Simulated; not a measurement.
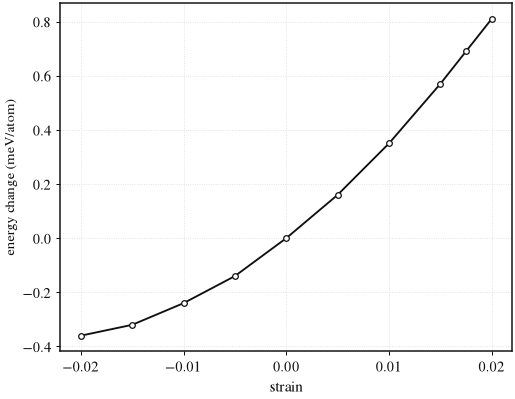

Plotted: energy change against strain.

Calculation: homogeneous strain of a crystal along one Voigt pattern with engineering shear, fractional coordinates fixed, by plane-wave density functional theory with PAW datasets, free energies less that of the undisturbed cell, pressure positive in compression; scalar-relativistic. Level: PBEsol, no spin polarisation.

Q: For which of these solids was it computed?
A. CsI, Pm-3m (No. 221), 47.6 Å³/atom, strain pattern [0, 0, 0, 0, 1, 0]
B. SrCl₂, Fm-3m (No. 225), 28.2 Å³/atom, strain pattern [0, 0, 0, 0, 1, 0]
C. B, P6/mmm (No. 191), 9.1 Å³/atom, strain pattern [0, 0, 1, 0, 0, 0]

A: C, B: energy change from −0.36 meV/atom to 0.81 meV/atom. The others give: CsI, energy change from 0.00 meV/atom to 1.23 meV/atom; SrCl₂, energy change from 0.00 meV/atom to 27.66 meV/atom.

For B, limits of the calculation: reference crystal is not relaxed.

For CsI, limits of the calculation: reference crystal is not relaxed.

For SrCl₂, limits of the calculation: reference crystal is not relaxed.

Time and hardware: 28 of the runs behind this (PBEsol single point) took 1.1 to 3.8 s of wall time each (median 2.9 s), on 1 to 2 threads (processor not recorded). The program was a development build.
